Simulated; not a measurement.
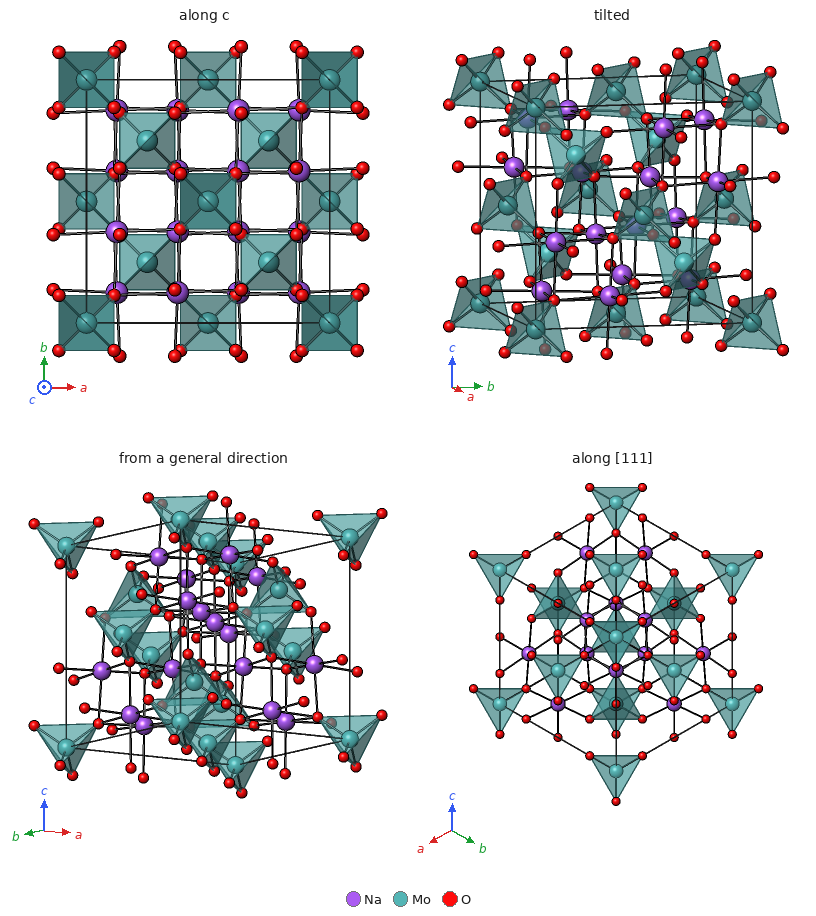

We look at a polyhedral model of the crystal along the c axis, slightly off an axis, from a general direction and along [111]. The conventional unit cell is outlined; an atom on or near a face, edge or corner is repeated at each equivalent position. Some neighbours outside the box are added.

Lattice parameters: a = 9.031 Å, b = 9.031 Å, c = 9.031 Å, α = 90.00°, β = 90.00°, γ = 90.00°.

Connected in the drawing: Mo–O up to 2.23 Å, Na–O up to 2.98 Å (cut-off distances).

The composition is Na$_{2}$MoO$_{4}$.

To which lattice type does it belong?

Face-centred cubic.

What lies around Mo?

Each Mo has four O in a tetrahedral arrangement at about 1.8 Å.

To which atoms is each O bonded?

Three Na and one Mo (about 2.4 Å to Na, 1.8 Å to Mo).

How far does the bonding extend?

With all bonds counted the structure is a three-dimensional framework. Leaving out the bonds to Na, what remains is separate MoO4 groups.

Which coordination polyhedra are shown, and how do they join?

The polyhedra are MoO4 tetrahedra; they share no atoms with one another.

Origin of the cell: a structure listed in the Materials Project. Earlier steps of the study may have refined or changed the cell and positions. It went into a calculation with the program.

At this level of theory the cell isn't at rest (compressed, at 5 GPa), so its distances can differ from those at equilibrium, the more so the softer the solid.

The run behind this (14 atoms in its input) needed 25 s of wall time on one thread of AMD EPYC 9R45 (Zen 5), with a peak memory of 1 GiB. Command: `dft run input.yaml --threads 1 --pin off --max-ram 3072MiB --backend cpu --events-out ev --progress --plain --runs-dir out`. The host was shared, and the program was a development build.
